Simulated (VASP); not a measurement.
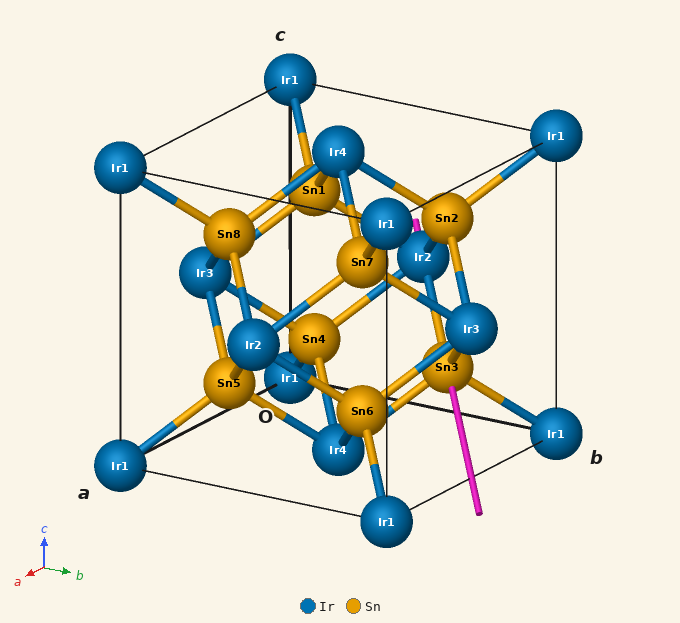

The coloured rod is the axis of a symmetry operation of the crystal. Crystal: Sn₂Ir, the geometry relaxed with VASP, VASP Kohn-Sham DFT of a periodic cell, AM05, VASP PAW PBE potentials, recommended. The drawing is computed from the coordinates (standard cell, symmetry found to 0.002 Å).

a = 6.334 Å, b = 6.334 Å, c = 6.334 Å, α = 90.00°, β = 90.00°, γ = 90.00°.

```tsv
atom	x	y	z
Ir1	0.0000	0.0000	0.0000
Sn1	0.2500	0.2500	0.7500
Sn2	0.2500	0.7500	0.7500
Ir2	0.0000	0.5000	0.5000
Sn3	0.2500	0.7500	0.2500
Sn4	0.2500	0.2500	0.2500
Ir3	0.5000	0.0000	0.5000
Sn5	0.7500	0.2500	0.2500
Sn6	0.7500	0.7500	0.2500
Ir4	0.5000	0.5000	0.0000
Sn7	0.7500	0.7500	0.7500
Sn8	0.7500	0.2500	0.7500
```

Take the operation x, y, z → −z+1/2, x+1/2, −y+1.

### What kind of operation is it, and where does it lie?

It is a 3-fold rotation, about the line along [−1 −1 1] through (1/6, 2/3, 1/3).

### Onto which atom does it carry each atom (up to whole multiples of a, b and c)?

Ir1 → Ir4, Sn1 → Sn7, Sn2 → Sn6, Ir2 → Ir2, Sn3 → Sn3, Sn4 → Sn2, Ir3 → Ir1, Sn5 → Sn1, Sn6 → Sn4, Ir4 → Ir3, Sn7 → Sn5, Sn8 → Sn8.

Run time: the AM05 cell relaxation behind this (3 atoms in its input) took 58 s of wall time on one MPI rank of Intel Xeon 6975P-C (Granite Rapids). Launch command: `mpirun -np 1 vasp_std > vasp.out`. The host was shared with other jobs, which can slow a run.
